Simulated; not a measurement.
**CuMo₁₃S₂₆: geometry relaxation (part 2 of 4)**

CuMo₁₃S₂₆ (defect cell, 40 atoms in the cell); DFT PBE, scalar-relativistic, plane waves, PAW, spin-polarised; cutoff 420 eV, 2×2×2 k-mesh, Gaussian smearing of 0.01 eV, collinear spins. The structure derives from a Materials Project entry. It belongs to a series of runs on one base structure; here: Cu interstitial, charge +0, atoms relaxed at the host's cell.

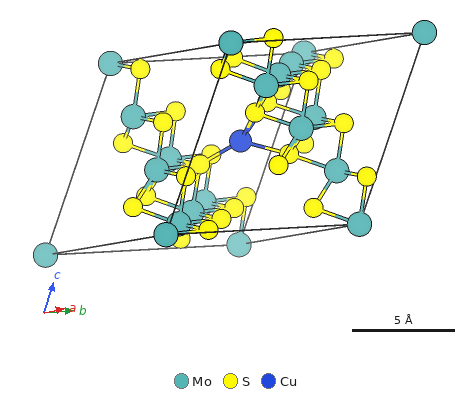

The geometry at step 3 of the log (ball-and-stick view of the cell of the calculation, seen at an oblique angle).

### The program's output, continued
```
SCF iter   1: F=—  HF=-94562.072813 eV  |F-HF|=—  |Δ(HF+E_count)|=         —  Δρ=6.10e-2 (↑4.66e-2 ↓6.10e-2)  dr2=1.12e2  dr2_m=7.88e0  M=1.000 μB ∫|m|=1.004 μB  β_m=0.30  ethr=3.10e-3  ⟨swp⟩=7.8  Hψ=7462  notcnv=0
preconditioner: auto → Resta (q_TF=auto, 2.361 Å⁻¹)  ε∞=6.4  [insulator: Δε(μ)=0.119 eV  Ē_g=8.607 eV  σ=0.010 eV  W_gap=1.00  n_scr=208 (ndim 8)  ℏωp=19.9 eV  f_vac=0.150  D(μ)=0.00/eV (n_scr^D=0)  ε∞_Penn≈6.4]
spin=Collinear: Resta preconditioning applied to the charge; magnetization (m = ρ↑ − ρ↓) channel mixes plain (no charge-response kernel on spin).
SCF iter   2: F=—  HF=-94542.892255 eV  |F-HF|=—  |Δ(HF+E_count)|=    1.92e1  Δρ=2.92e-2 (↑2.81e-2 ↓2.92e-2)  dr2=1.34e1  dr2_m=3.78e0  M=1.000 μB ∫|m|=1.012 μB  β_m=0.30  ethr=3.10e-3  ⟨swp⟩=3.0  Hψ=3566  notcnv=0  defer=273
SCF iter   3: F=—  HF=-94540.499638 eV  |F-HF|=—  |Δ(HF+E_count)|=    2.39e0  Δρ=1.87e-2 (↑1.85e-2 ↓1.87e-2)  dr2=4.16e0  dr2_m=2.00e0  M=1.000 μB ∫|m|=1.016 μB  β_m=0.30  ethr=3.10e-3  ⟨swp⟩=3.2  Hψ=2728  notcnv=0  defer=267
SCF iter   4: F=—  HF=-94539.874660 eV  |F-HF|=—  |Δ(HF+E_count)|=   6.25e-1  Δρ=1.34e-2 (↑1.34e-2 ↓1.09e-2)  dr2=5.57e-1  dr2_m=1.04e0  M=0.999 μB ∫|m|=1.021 μB  β_m=0.30  ethr=1.17e-3  ⟨swp⟩=2.8  Hψ=2345  notcnv=0  defer=267
SCF iter   5: F=—  HF=-94539.874382 eV  |F-HF|=—  |Δ(HF+E_count)|=   2.78e-4  Δρ=9.51e-3 (↑9.51e-3 ↓7.94e-3)  dr2=1.38e-1  dr2_m=5.72e-1  M=0.998 μB ∫|m|=1.025 μB  β_m=0.30  ethr=1.56e-4  ⟨swp⟩=3.4  Hψ=2473  notcnv=0  defer=261
SCF iter   6: F=—  HF=-94539.895164 eV  |F-HF|=—  |Δ(HF+E_count)|=   2.08e-2  Δρ=6.66e-3 (↑6.66e-3 ↓6.17e-3)  dr2=2.57e-2  dr2_m=3.17e-1  M=0.999 μB ∫|m|=1.030 μB  β_m=0.30  ethr=3.86e-5  ⟨swp⟩=3.6  Hψ=2201  notcnv=0  defer=259
SCF iter   7: F=—  HF=-94539.914723 eV  |F-HF|=—  |Δ(HF+E_count)|=   1.96e-2  Δρ=5.08e-3 (↑4.54e-3 ↓5.08e-3)  dr2=1.33e-2  dr2_m=1.79e-1  M=0.999 μB ∫|m|=1.036 μB  β_m=0.30  ethr=7.19e-6  ⟨swp⟩=3.5  Hψ=2604  notcnv=0  defer=258
Mixer restart at iter 7: flushing history
spin-set hold released at iteration 7 (site moments contracting): the magnetisation degrees of freedom join the quasi-Newton model from the next iteration; the mixer history was flushed
SCF iter   8: F=—  HF=-94539.927483 eV  |F-HF|=—  |Δ(HF+E_count)|=   1.28e-2  Δρ=3.65e-3 (↑3.52e-3 ↓3.65e-3)  dr2=7.18e-3  dr2_m=9.92e-2  M=1.000 μB ∫|m|=1.040 μB  β_m=0.65  ethr=3.72e-6  ⟨swp⟩=2.0  Hψ=2659  notcnv=0  defer=258
SCF iter   9: F=—  HF=-94539.952452 eV  |F-HF|=—  |Δ(HF+E_count)|=   2.50e-2  Δρ=1.37e-3 (↑1.13e-3 ↓1.37e-3)  dr2=4.67e-2  dr2_m=1.36e-4  M=1.000 μB ∫|m|=1.081 μB  β_m=0.46  ethr=2.01e-6  ⟨swp⟩=3.8  Hψ=3252  notcnv=0  defer=258
SCF iter  10: F=—  HF=-94539.944540 eV  |F-HF|=—  |Δ(HF+E_count)|=   7.91e-3  Δρ=1.30e-4 (↑1.30e-4 ↓1.07e-4)  dr2=9.19e-4  dr2_m=3.44e-5  M=1.000 μB ∫|m|=1.085 μB  β_m=0.63  ethr=2.01e-6  ⟨swp⟩=3.0  Hψ=3379  notcnv=0  defer=258
SCF iter  11: F=—  HF=-94539.944937 eV  |F-HF|=—  |Δ(HF+E_count)|=   3.97e-4  Δρ=7.95e-5 (↑7.95e-5 ↓6.42e-5)  dr2=5.35e-4  dr2_m=8.91e-6  M=1.000 μB ∫|m|=1.090 μB  β_m=0.82  ethr=2.57e-7  ⟨swp⟩=2.0  Hψ=2804  notcnv=0  defer=258
SCF iter  12: F=—  HF=-94539.945289 eV  |F-HF|=—  |Δ(HF+E_count)|=   3.53e-4  Δρ=1.47e-4 (↑1.45e-4 ↓1.47e-4)  dr2=9.59e-4  dr2_m=5.61e-7  M=1.000 μB ∫|m|=1.094 μB  β_m=0.65  ethr=1.50e-7  ⟨swp⟩=2.5  Hψ=2934  notcnv=0  defer=258
SCF iter  13: F=—  HF=-94539.945240 eV  |F-HF|=—  |Δ(HF+E_count)|=   4.94e-5  Δρ=3.41e-5 (↑3.41e-5 ↓3.19e-5)  dr2=8.94e-5  dr2_m=3.53e-7  M=1.000 μB ∫|m|=1.096 μB  β_m=0.65  ethr=1.50e-7  ⟨swp⟩=2.5  Hψ=2934  notcnv=0  defer=258
SCF iter  14: F=—  HF=-94539.945247 eV  |F-HF|=—  |Δ(HF+E_count)|=   6.67e-6  Δρ=1.67e-5 (↑1.53e-5 ↓1.67e-5)  dr2=2.22e-5  dr2_m=3.16e-7  M=1.000 μB ∫|m|=1.096 μB  β_m=0.63  ethr=2.50e-8  ⟨swp⟩=2.0  Hψ=2260  notcnv=0  defer=258
SCF iter  15: F=—  HF=-94539.945249 eV  |F-HF|=—  |Δ(HF+E_count)|=   2.42e-6  Δρ=1.20e-5 (↑1.20e-5 ↓7.94e-6)  dr2=2.99e-6  dr2_m=1.34e-7  M=1.000 μB ∫|m|=1.096 μB  β_m=0.81  ethr=4.38e-9  ⟨swp⟩=19.5  Hψ=17731  notcnv=0
SCF iter  16: F=-94539.945246 eV  HF=-94539.945251 eV  |F-HF|=4.94e-6  |Δ(HF+E_count)|=   1.71e-6  Δρ=9.41e-6 (↑9.41e-6 ↓7.52e-6)  dr2=5.26e-6  dr2_m=1.81e-8  M=1.000 μB ∫|m|=1.096 μB  ethr=8.37e-10  ⟨swp⟩=10.9  Hψ=12914  notcnv=0
SCF 1 converged in 16 iterations: F = -94539.945246 eV  dr2 = 5.26e-6
  greatest PAW one-centre occupation: 1.000 electrons in one spin orbital (limit 2), on the Cu atom at site 39 (counted from 0), in its partial waves of l = 0
relax step   1: F+E_penalty+E_count = -94539.94524584 eV  Δ(F+E_penalty+E_count) = +0.000e0 eV  max|allowed force component| = 7.075e-1 eV/Å  Δτ_max = 0.0000 Å  (16 SCF iters, dr2 threshold 1.56e-5 eV, accepted)
Initial density: handed on by an earlier stage of this run
Starting moments: Σ|m| = 2 μB on 1 of 40 sites; this step starts from the density that it was given
Initial wavefunctions: those handed on with the density
iter 1 solved again at ethr=1.95e-5 eV; its pass at ethr=3.10e-3 eV (dr2=6.96e-2 eV) is discarded
SCF iter   1: F=—  HF=-94539.786557 eV  |F-HF|=—  |Δ(HF+E_count)|=         —  Δρ=9.15e-3 (↑8.58e-3 ↓9.15e-3)  dr2=7.18e-2  dr2_m=5.93e-1  M=1.000 μB ∫|m|=1.097 μB  β_m=0.30  ethr=1.95e-5  ⟨swp⟩=2.0  Hψ=5368  notcnv=0  defer=267
preconditioner: auto → Resta (q_TF=auto, 2.361 Å⁻¹)  ε∞=8.0  [insulator: Δε(μ)=0.062 eV  Ē_g=7.521 eV  σ=0.010 eV  W_gap=1.00  n_scr=208 (ndim 8)  ℏωp=19.9 eV  f_vac=0.172  D(μ)=0.00/eV (n_scr^D=0)  ε∞_Penn≈8.0]
spin=Collinear: Resta preconditioning applied to the charge; magnetization (m = ρ↑ − ρ↓) channel mixes plain (no charge-response kernel on spin).
SCF iter   2: F=—  HF=-94539.928603 eV  |F-HF|=—  |Δ(HF+E_count)|=   1.42e-1  Δρ=6.46e-3 (↑5.96e-3 ↓6.46e-3)  dr2=2.92e-2  dr2_m=2.91e-1  M=1.000 μB ∫|m|=1.096 μB  β_m=0.64  ethr=1.95e-5  ⟨swp⟩=2.5  Hψ=2984  notcnv=0  defer=267
SCF iter   3: F=—  HF=-94540.092499 eV  |F-HF|=—  |Δ(HF+E_count)|=   1.64e-1  Δρ=2.40e-3 (↑2.40e-3 ↓2.31e-3)  dr2=1.47e-1  dr2_m=7.09e-4  M=1.000 μB ∫|m|=1.098 μB  β_m=0.45  ethr=8.19e-6  ⟨swp⟩=4.2  Hψ=3177  notcnv=0  defer=270
SCF iter   4: F=—  HF=-94540.066892 eV  |F-HF|=—  |Δ(HF+E_count)|=   2.56e-2  Δρ=2.39e-4 (↑2.39e-4 ↓2.34e-4)  dr2=1.34e-3  dr2_m=8.41e-5  M=1.000 μB ∫|m|=1.097 μB  β_m=0.44  ethr=8.19e-6  ⟨swp⟩=3.0  Hψ=3633  notcnv=0  defer=264
SCF iter   5: F=—  HF=-94540.066855 eV  |F-HF|=—  |Δ(HF+E_count)|=   3.75e-5  Δρ=1.22e-4 (↑1.22e-4 ↓1.18e-4)  dr2=3.12e-4  dr2_m=4.23e-5  M=1.000 μB ∫|m|=1.098 μB  β_m=0.56  ethr=3.74e-7  ⟨swp⟩=2.0  Hψ=2924  notcnv=0  defer=264
SCF iter   6: F=—  HF=-94540.066937 eV  |F-HF|=—  |Δ(HF+E_count)|=   8.18e-5  Δρ=7.06e-5 (↑7.06e-5 ↓6.69e-5)  dr2=1.37e-4  dr2_m=1.01e-5  M=1.000 μB ∫|m|=1.098 μB  β_m=0.64  ethr=8.75e-8  ⟨swp⟩=2.0  Hψ=2920  notcnv=0  defer=264
SCF iter   7: F=—  HF=-94540.066964 eV  |F-HF|=—  |Δ(HF+E_count)|=   2.68e-5  Δρ=3.03e-5 (↑3.03e-5 ↓2.36e-5)  dr2=4.24e-5  dr2_m=1.14e-6  M=1.000 μB ∫|m|=1.099 μB  β_m=0.60  ethr=3.84e-8  ⟨swp⟩=2.0  Hψ=2920  notcnv=0  defer=264
iter 8 did not close the SCF: its close was put off for a magnetic moment that had not settled (scf_convergence_deferred on its scf_iter line)
SCF iter   8: F=-94540.066965 eV  HF=-94540.066966 eV  |F-HF|=1.01e-6  |Δ(HF+E_count)|=   2.68e-6  Δρ=1.16e-5 (↑9.33e-6 ↓1.16e-5)  dr2=7.38e-6  dr2_m=1.63e-7  M=1.000 μB ∫|m|=1.099 μB  β_m=0.69  ethr=8.76e-9  ⟨swp⟩=17.6  Hψ=17418  notcnv=0
SCF iter   9: F=-94540.066966 eV  HF=-94540.066968 eV  |F-HF|=2.10e-6  |Δ(HF+E_count)|=   1.98e-6  Δρ=8.45e-6 (↑8.45e-6 ↓8.12e-6)  dr2=4.93e-6  dr2_m=5.46e-8  M=1.000 μB ∫|m|=1.100 μB  ethr=2.07e-9  ⟨swp⟩=7.5  Hψ=12027  notcnv=0
SCF 2 converged in 9 iterations: F = -94540.066966 eV  dr2 = 4.93e-6
[... from here on the iterations of each SCF are left out, up to the last one ...]
relax step   2: F+E_penalty+E_count = -94540.06696609 eV  Δ(F+E_penalty+E_count) = -1.217e-1 eV  max|allowed force component| = 5.150e-1 eV/Å  Δτ_max = 0.0877 Å  (9 SCF iters, dr2 threshold 3.13e-5 eV, accepted)
preconditioner: auto → Resta (q_TF=auto, 2.361 Å⁻¹)  ε∞=8.0  [insulator: Δε(μ)=0.063 eV  Ē_g=7.518 eV  σ=0.010 eV  W_gap=1.00  n_scr=208 (ndim 8)  ℏωp=19.9 eV  f_vac=0.172  D(μ)=0.00/eV (n_scr^D=0)  ε∞_Penn≈8.0]
spin=Collinear: Resta preconditioning applied to the charge; magnetization (m = ρ↑ − ρ↓) channel mixes plain (no charge-response kernel on spin).
SCF 3 converged in 9 iterations: F = -94540.115995 eV  dr2 = 1.42e-6
relax step   3: F+E_penalty+E_count = -94540.11599454 eV  Δ(F+E_penalty+E_count) = -4.903e-2 eV  max|allowed force component| = 1.833e-1 eV/Å  Δτ_max = 0.0801 Å  (9 SCF iters, dr2 threshold 1.66e-5 eV, accepted)
preconditioner: auto → Resta (q_TF=auto, 2.361 Å⁻¹)  ε∞=8.0  [insulator: Δε(μ)=0.065 eV  Ē_g=7.522 eV  σ=0.010 eV  W_gap=1.00  n_scr=208 (ndim 8)  ℏωp=19.9 eV  f_vac=0.173  D(μ)=0.00/eV (n_scr^D=0)  ε∞_Penn≈8.0]
spin=Collinear: Resta preconditioning applied to the charge; magnetization (m = ρ↑ − ρ↓) channel mixes plain (no charge-response kernel on spin).
SCF 4 converged in 8 iterations: F = -94540.126592 eV  dr2 = 1.55e-6
relax step   4: F+E_penalty+E_count = -94540.12659193 eV  Δ(F+E_penalty+E_count) = -1.060e-2 eV  max|allowed force component| = 2.357e-2 eV/Å  Δτ_max = 0.0501 Å  (8 SCF iters, dr2 threshold 4.26e-6 eV, accepted)
iter 1 solved again at ethr=4.36e-10 eV; its pass at ethr=3.10e-3 eV (dr2=1.56e-6 eV) is discarded
SCF iter   1: F=—  HF=-94540.126593 eV  |F-HF|=—  |Δ(HF+E_count)|=         —  Δρ=4.46e-6 (↑3.97e-6 ↓4.46e-6)  dr2=1.55e-6  dr2_m=8.91e-9  M=1.000 μB ∫|m|=1.100 μB  β_m=0.30  ethr=4.36e-10  ⟨swp⟩=1.0  Hψ=4112  notcnv=0
preconditioner: auto → Resta (q_TF=auto, 2.361 Å⁻¹)  ε∞=8.0  [insulator: Δε(μ)=0.070 eV  Ē_g=7.522 eV  σ=0.010 eV  W_gap=1.00  n_scr=208 (ndim 8)  ℏωp=19.9 eV  f_vac=0.173  D(μ)=0.00/eV (n_scr^D=0)  ε∞_Penn≈8.0]
spin=Collinear: Resta preconditioning applied to the charge; magnetization (m = ρ↑ − ρ↓) channel mixes plain (no charge-response kernel on spin).
SCF iter   2: F=—  HF=-94540.126593 eV  |F-HF|=—  |Δ(HF+E_count)|=   1.22e-8  Δρ=2.43e-6 (↑2.39e-6 ↓2.43e-6)  dr2=4.93e-7  dr2_m=5.51e-9  M=1.000 μB ∫|m|=1.100 μB  β_m=0.36  ethr=4.35e-10  ⟨swp⟩=2.0  Hψ=1936  notcnv=0
SCF iter   3: F=—  HF=-94540.126593 eV  |F-HF|=—  |Δ(HF+E_count)|=   8.93e-8  Δρ=1.98e-6 (↑1.82e-6 ↓1.98e-6)  dr2=3.19e-7  dr2_m=3.11e-9  M=1.000 μB ∫|m|=1.100 μB  β_m=0.68  ethr=1.38e-10  ⟨swp⟩=1.5  Hψ=1494  notcnv=0
SCF iter   4: F=—  HF=-94540.126593 eV  |F-HF|=—  |Δ(HF+E_count)|=   2.14e-7  Δρ=1.39e-6 (↑1.39e-6 ↓1.32e-6)  dr2=1.43e-7  dr2_m=9.00e-11  M=1.000 μB ∫|m|=1.100 μB  β_m=0.55  ethr=8.94e-11  ⟨swp⟩=2.5  Hψ=2472  notcnv=0
SCF iter   5: F=-94540.126593 eV  HF=-94540.126593 eV  |F-HF|=4.39e-9  |Δ(HF+E_count)|=   6.32e-9  Δρ=6.72e-7 (↑6.72e-7 ↓5.94e-7)  dr2=1.16e-8  dr2_m=1.90e-10  M=1.000 μB ∫|m|=1.100 μB  ethr=2.80e-11  ⟨swp⟩=9.0  Hψ=10963  notcnv=0
SCF 5 converged in 5 iterations: F = -94540.126593 eV  dr2 = 1.16e-8
relax step   5: F+E_penalty+E_count = -94540.12659288 eV  Δ(F+E_penalty+E_count) = -9.507e-7 eV  max|allowed force component| = 2.338e-2 eV/Å  Δτ_max = 0.0000 Å  (5 SCF iters, accepted)
SCF converged after 5 iterations
Magnetization: 1.0000 μB (179.0000 up, 178.0000 down)
Absolute magnetization: 1.0977 μB (∫|ρ↑−ρ↓|, with the PAW one-centre terms)
Spin contamination: 0.0017 ħ² per cell (⟨S²⟩ above its minimum at these occupations)
Per-site moments (μB) at R_I (Å): [(0.0022514212348809103, 0.9941491598287888), (0.013485827866467027, 0.9954191295365566), (0.021027891491034727, 0.9918733623355899), (0.0853829952544526, 0.9927668322112226), (0.019859531055027826, 0.9918434961620317), (0.0403998092490406, 0.9936350159307175), (0.08545909041545036, 0.9927419905729405), (0.0017102343319258587, 0.9941095091720469), (0.020248543327333224, 0.9919331494312322), (0.037935104503465746, 0.993697354779913), (0.0025762259745967992, 0.9941481833936618), (0.038122577381284925, 0.9938587376433915), (0.07731399740900738, 0.9929973931165847), (0.0059877516343966155, 0.9940066739604136), (0.013781784229946255, 0.951156361843503), (0.004082065609266083, 0.9927668322112226), (0.003394964512152615, 0.9940161704567809), (0.00406072448101122, 0.9927419905729405), (0.0004927941068381371, 0.9941481833936618), (0.00332498418009984, 0.9941172471330744), (0.005745764304754106, 0.9940530219966112), (0.003971742841685035, 0.9929973931165847), (0.0005508033494791766, 0.9941162471575934), (0.005760928089875327, 0.9940033072912173), (0.0006075091677265295, 0.9941095091720469), (0.0033339849650260754, 0.9940542269015827), (0.006828209751734945, 0.9947596680324732), (0.002424024083725426, 0.9918434961620317), (0.0148225165652676, 0.9989405855432839), (0.0055281733014821005, 0.9951285524599234), (0.014838051516062186, 0.9988024128960565), (0.005485769999325591, 0.9959066772201886), (0.005096083092210821, 0.995076193357911), (0.0067195757053962685, 0.9947894126260245), (0.01329772254375414, 0.9983829489292442), (0.0058463413826565945, 0.9960666007724125), (0.006724092824398398, 0.9947728708314507), (0.00591872861450666, 0.9960792787084948), (0.005573184417988761, 0.9951848316276661), (0.04031254480498066, 0.951156361843503)]
Free energy (F): -94540.126593 eV
Harris-Foulkes:  -94540.126593 eV  (|F-HF|=4.39e-9)
Internal energy: -94540.126593 eV  (E = F + TS)
E sigma→0 (E₀):  -94540.126593 eV
Entropy (-TS):   -0.000000 eV (-0.000 meV/atom)
Fermi energy:    9.135217 eV
--- Per-component energies (eV) ---
  E_band       = -3391.694481
  E_kinetic    = 8814.216459
  E_local      = -42579.980406  (includes V_loc(G=0)·N_el)
  E_nonlocal   = 2990.590532
  E_hartree    = 17608.767048
  E_xc         = -5001.434333
  E_vxc        = -5368.673615  (∫ρ·V_xc dr)
  E_paw        = -58893.487266  (= ΣΔE_a)
  E_vpaw       = -2465.390100  (= ΣTr[D̂ρ^β])
  E_aug_tail   = 0.000838  (compensation charges beyond the density's cutoff)
  E_ewald      = -17478.799464
  E_smearing   = -0.000000  (= −TS)
  E_closure    = 0.000000  (closes the sum)
  Σ components = -94540.126593   (vs F -94540.126593, Δ=0.00e0)
--- Forces (eV/Å), atoms counted from 1 ---
  atom   1  Mo     0.00022975    -0.00642428     0.01004743
  atom   2  Mo     0.00001211    -0.00008619     0.00923252
  atom   3  Mo    -0.00051457    -0.00367073    -0.00512978
  atom   4  Mo    -0.00172927    -0.01556418     0.01505164
  atom   5  Mo    -0.00321966     0.00230670    -0.00515291
  atom   6  Mo     0.00135460    -0.00267498     0.01423853
  atom   7  Mo    -0.01252951     0.00965223     0.01488873
  atom   8  Mo     0.00503617     0.00327680     0.01039775
  atom   9  Mo     0.00310016     0.00131038    -0.00290537
  atom  10  Mo     0.00136482     0.00372402     0.00986559
  atom  11  Mo    -0.00523687     0.00265923     0.01008447
  atom  12  Mo    -0.00194595    -0.00032741     0.00981760
  atom  13  Mo     0.01515104     0.00650394     0.01610879
  atom  14  S     -0.00907917    -0.00511248     0.00211123
  atom  15  S      0.00001873     0.00006577     0.02337709
  atom  16  S     -0.00071037     0.00374199     0.00619810
  atom  17  S     -0.00001080    -0.00184912    -0.00487922
  atom  18  S      0.00303435    -0.00206881     0.00598658
  atom  19  S     -0.00047919    -0.00001088    -0.00392202
  atom  20  S     -0.00099668     0.00079098    -0.00498728
  atom  21  S      0.00869854    -0.00492657     0.00208944
  atom  22  S     -0.00301573    -0.00215967     0.00490452
  atom  23  S      0.00039860    -0.00039433    -0.00387018
  atom  24  S      0.00037693     0.01010751     0.00236702
  atom  25  S     -0.00014500     0.00060581    -0.00412430
  atom  26  S      0.00152332     0.00082928    -0.00448837
  atom  27  S     -0.00154581    -0.00024203    -0.00385944
  atom  28  S     -0.00000807    -0.00013672    -0.02262105
  atom  29  S     -0.00241259     0.01316379    -0.01515092
  atom  30  S      0.00468198    -0.00409533    -0.00537293
  atom  31  S      0.01159414    -0.00642119    -0.01518494
  atom  32  S     -0.00095188    -0.00077209    -0.00564669
  atom  33  S     -0.00549282    -0.00153162    -0.00512211
  atom  34  S      0.00098226    -0.00086777    -0.00349387
  atom  35  S     -0.01395560    -0.00955204    -0.01624873
  atom  36  S      0.00114744    -0.00107139    -0.00592556
  atom  37  S      0.00073977     0.00126861    -0.00335215
  atom  38  S     -0.00002566     0.00192394    -0.00593978
  atom  39  S      0.00086500     0.00591159    -0.00535385
  atom  40  Cu     0.00369864     0.00211887    -0.01403033
  max |Σ_I F_I| component: 5.26e-6 eV/Å
--- Band table (eV; the first three rows and the last of 8) ---
```

Timing: the PBE relaxation behind this (40 atoms in its input) needed 3.6 min on 4 threads of Intel Xeon 6975P-C (Granite Rapids), with a peak memory of 4 GiB. The command was `dft run input.yaml --threads 4 --pin off --max-ram 10240MiB --backend cpu --events-out ev --progress --plain --runs-dir out`. The machine was shared, so the time is rough. The program was a development build.
